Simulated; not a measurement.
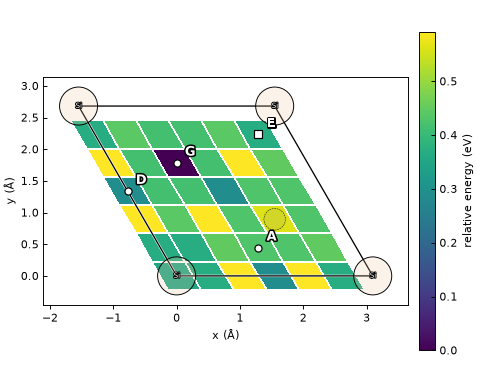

N on a SiC(111) slab cut from the F-43m phase, its upper half relaxed before the scan (24 atoms of substrate and one adsorbate in a 2 × 2 cell). N is moved over the surface cell; relaxed at each place: the height of the adsorbate's atoms; substrate rigid; the origin of the map has the adsorbate above Si21. Places are given modulo a cell vector. The map is drawn in real space over the plane of the surface. The grid has 6 × 6 points; 10 points were computed and 26 follow by symmetry. Places are given in fractions of the 1 × 1 surface cell. Energies: eV, counted from the lowest grid point. Energies and slopes of some neighbouring points disagree (a jump in structure or state, or too coarse a mesh). The magnetic moment jumps between some neighbouring points. Method: DFT PBE, scalar-relativistic, plane waves, PAW. Settings: cutoff 420 eV, k-mesh 6×6×1, gaussian smearing 0.05 eV, spin-polarised.

In the figure: one coloured cell a grid point, labelled circles for the atoms of the top layer and small ones for the second layer, the outline of one cell of the plane, lettered points.

Question: Rank the lettered points by energy, lowest first.

Answer: G (0.000 eV), D (0.290 eV), E (0.370 eV), A (0.430 eV).

PAW datasets: the set soft_1.

Cost: the run behind this (25 atoms in its input) took 27 min (wall time) on 4 threads of Intel Xeon Platinum 8488C (Sapphire Rapids). Launch command: `dft run input.yaml --threads 4 --pin off --max-ram 12288MiB --backend cpu --events-out ev --progress --plain --runs-dir out`. The host was shared, so the time is rough. The program was a development build.
